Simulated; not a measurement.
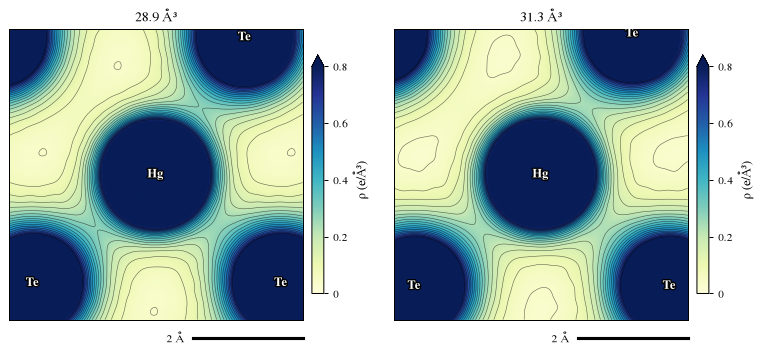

HgTe. The valence pseudo-density of cells scaled evenly to different volumes (given per atom above each panel), on the (001) plane of each (indices in the axes of the cell below), at one length scale and on one colour scale.

A structure from a database of computed crystals, not necessarily the ambient phase.

Method: Kohn-Sham DFT of a periodic cell, PBEsol, built-in PAW.

Core electrons are frozen (PAW), and the valence fields are smoothed inside the atomic spheres.

The largest cell:

```
Hg Te
1.0
     3.03190   -3.51255    0.00000
     3.03190    3.51255    0.00000
     0.00000    0.00000    5.87446
Hg Te
2 2
Direct
  0.65695 0.34305 0.25000
  0.34305 0.65695 0.75000
  0.21519 0.78481 0.25000
  0.78481 0.21519 0.75000
```

| volume (Å³/atom) | Hg–Te contact in the plane (Å) | ρ at its midpoint (e/Å³) | pressure (GPa) | 
| --- | --- | --- | --- |
| 28.87 | 2.979 | 0.281 | −1.8 | 
| 29.48 | 2.999 | ? | ? | 
| 31.28 | 3.059 | 0.246 | −4.7 | 

Estimate the missing row, and compare with the calculation.

Answer. Over the known rows ln ρ falls by 1.66 per Å of Hg–Te distance (the line through the two), which gives 0.272 e/Å³ at 2.999 Å; the calculation gives 0.272 e/Å³. For the pressure, a straight line in volume between the neighbouring rows gives −2.5 GPa; the calculation gives −2.6.

Time and hardware: 3 timed runs behind this (PBEsol single point; inputs of 4 atoms) took 8.8 to 11 s of wall time each, on one thread of Intel Xeon at 2.3 GHz. Launch command: `dft run input.yaml --threads 1 --pin off --max-ram 3584MiB --backend cpu --events-out ev --progress --plain --runs-dir out`. The hosts were shared, and the program was a development build.
